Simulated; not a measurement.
# NaIrO3: what the fields show

Input file:

```
crystal:
  lattice:
    - [1.53854133, -5.0720576313, 0.0]
    - [1.53854133, 5.0720576313, 0.0]
    - [0.0, 0.0, 7.1617379317]
  atoms:
    - { symbol: Na, position: [0.24842421, 0.75157579, 0.25] }
    - { symbol: Na, position: [0.75157579, 0.24842421, 0.75] }
    - { symbol: Ir, position: [0.5, 0.5, 0.5] }
    - { symbol: Ir, position: [0.5, 0.5, 0.0] }
    - { symbol: O, position: [0.57461181, 0.42538819, 0.25] }
    - { symbol: O, position: [0.42538819, 0.57461181, 0.75] }
    - { symbol: O, position: [0.88409153, 0.11590847, 0.44041875] }
    - { symbol: O, position: [0.11590847, 0.88409153, 0.55958125] }
    - { symbol: O, position: [0.88409153, 0.11590847, 0.05958125] }
    - { symbol: O, position: [0.11590847, 0.88409153, 0.94041875] }
basis:
  ecutwfc: 420
kpoints:
  mp_grid: { grid: [12, 12, 6] }
hamiltonian:
  xc: pbe
scf:
  occupations: { method: gaussian, width: 0.1 }
output:
  forces: true
  stress: true
  eigenvalues: true
  write_density: true
  write_potential: true
  elf: true
  volumetric_format: npy
relax:
  adjacent_minimum: "off"
  f_tol: 0.005
  max_steps: 80
  cell: { stress_tol: 0.05 }
```

Run with:

```sh
dft run input.yaml --threads 4 --pin off --max-ram 10240MiB --backend cpu --events-out ev --progress --plain --runs-dir out
```

Below, planes, directions and counts refer to the conventional cell (a = 3.10 Å, b = 10.41 Å, c = 7.22 Å, α = 90.00°, β = 90.00°, γ = 90.00°).

The fields are those of the relaxed geometry.

Space group Cmcm; a cell that goes back to a database of computed crystals (as listed there, or changed since), not necessarily the ambient phase; computed without spin polarisation.

Method: DFT PBE, scalar-relativistic, plane waves, PAW.

The density is the valence pseudo-density of a PAW calculation; it isn't the true density close to the nuclei.

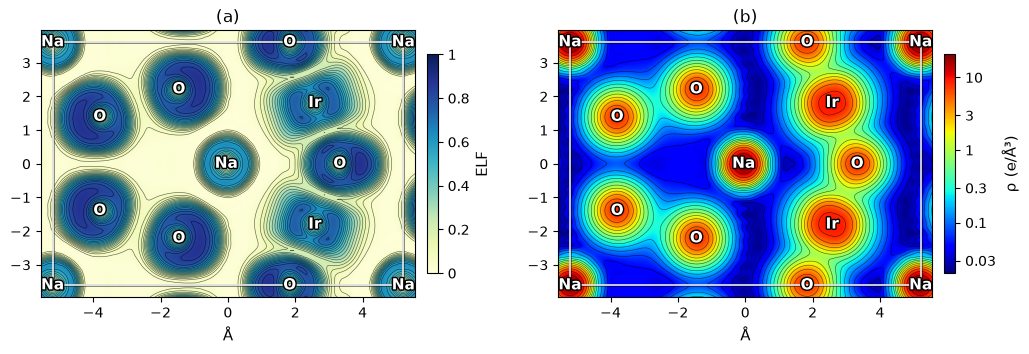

Figure 1. (a) ELF; (b) valence charge density (pseudo) on the (100) plane of the conventional cell.

### What does the map show?

The plane passes through Na, Ir and O nuclei.
Ir–O (1.95 Å): ρ is about 1 e/Å³ halfway; the ELF peaks at about 0.80 in the valence shell of O, 0.6 Å from its nucleus, and is about 0.20 at the midpoint; no shared electron pair shows on this line.
Na–O (2.62 Å): ρ is about 0.08 e/Å³ halfway; the ELF is about 0.05 at the midpoint (no localised pair shows between them).
Between the atoms the lowest density in this plane is 0.02 e/Å³.
The features right at Na and Ir lie inside the PAW spheres, where the map follows smoothed inner orbitals and isn't to be read closely.

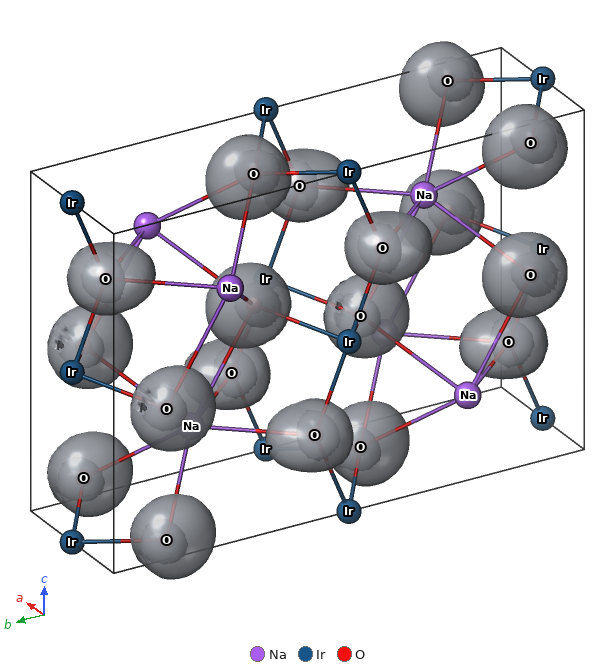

Figure 2. Isosurface of the ELF at 0.75 (grey), seen at an oblique angle. Only the valence region is drawn (cores and ρ < 0.01 e/Å³ removed). Sticks mark near contacts.

### Where are the electrons localised?

The ELF exceeds this value in twelve regions wrapped around O (the valence shell of each), counted in one cell of 20 atoms. Any copies at cell faces, edges or corners count once.


 Na–O (2.40 Å): the ELF is about 0.10 at the midpoint (no localised pair shows between them).

### Does the calculation give a band gap?

It has no gap at the Fermi level in this calculation; for some compounds with open d or f shells that is a failure of the functional, or of the magnetic order tried, and not a property.

Run time: a run of the PBE cell relaxation behind this (10 atoms in its input) took 2.9 min of wall time on 4 threads of Arm Neoverse V1, with a peak memory of 1 GiB. The host was shared, and the program was a development build.
